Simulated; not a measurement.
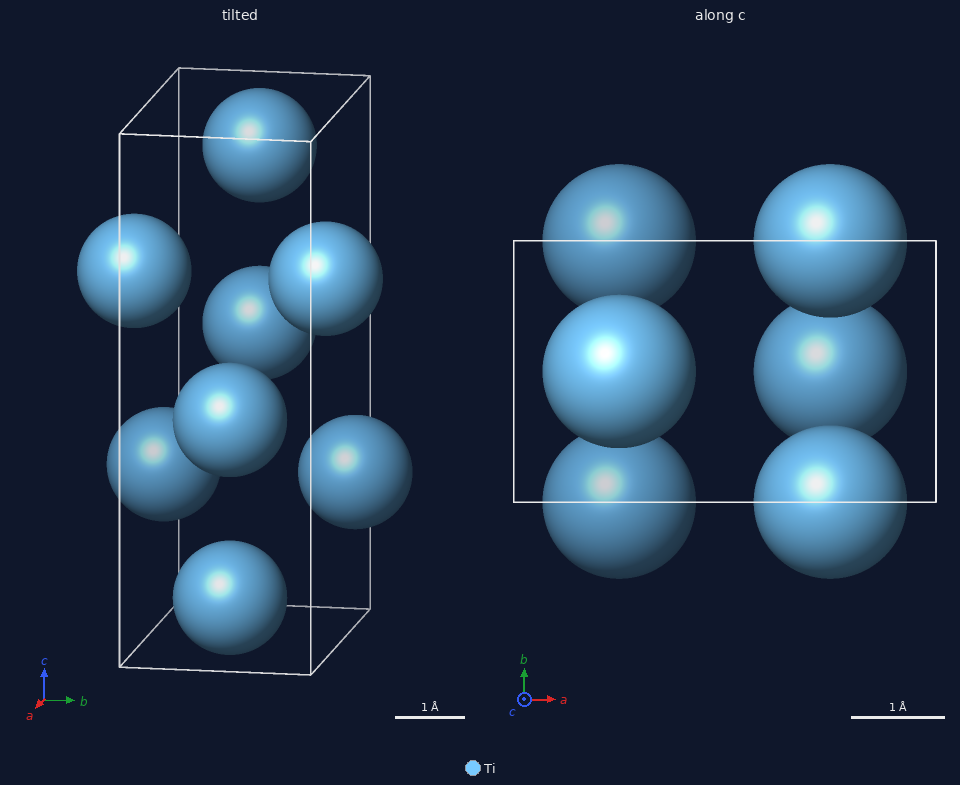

View slightly off an axis and along the c axis, drawn as a spheres-only model. The box is the conventional unit cell; atoms on or close to its faces, edges and corners are drawn wherever they repeat.

Ti, space group Pmma (No. 51), a = 4.57 Å, b = 2.82 Å, c = 7.91 Å, α = 90.00°, β = 90.00°, γ = 90.00°.

All computed values are from DFT r2SCAN, scalar-relativistic, plane waves, PAW. Settings: a basis cut at 500 eV, k-points about 0.14 Å⁻¹ apart, Gaussian smearing of 0.15 eV, no spin polarisation.

> What does the calculation say: metal or gapped?

No gap: in this calculation bands cross the Fermi level.

> Which way would the volume go on relaxing?

The computed pressure is 4.8 GPa (compressed: it would expand). The stress isn't hydrostatic: its largest component is 8.1 GPa in size.

The structure was taken from a structure listed in the Materials Project. The cell was then strained or its atoms displaced on purpose. It went into a calculation with the program.

At this level of theory the run's own cell isn't at rest (compressed, at 5 GPa and forces up to 2.7 eV/Å), so its distances can differ from those at equilibrium, the more so the softer the solid.

The r2SCAN single point behind this (6 atoms in its input) took 40 s on 2 threads of virtual AMD Turin (Zen 5), with a peak memory of 1.2 GiB. The command was `dft run input.yaml --threads 2 --pin off --max-ram 5120MiB --backend cpu --events-out ev --progress --plain --runs-dir out`. The host was shared with other jobs. The program was a development build.
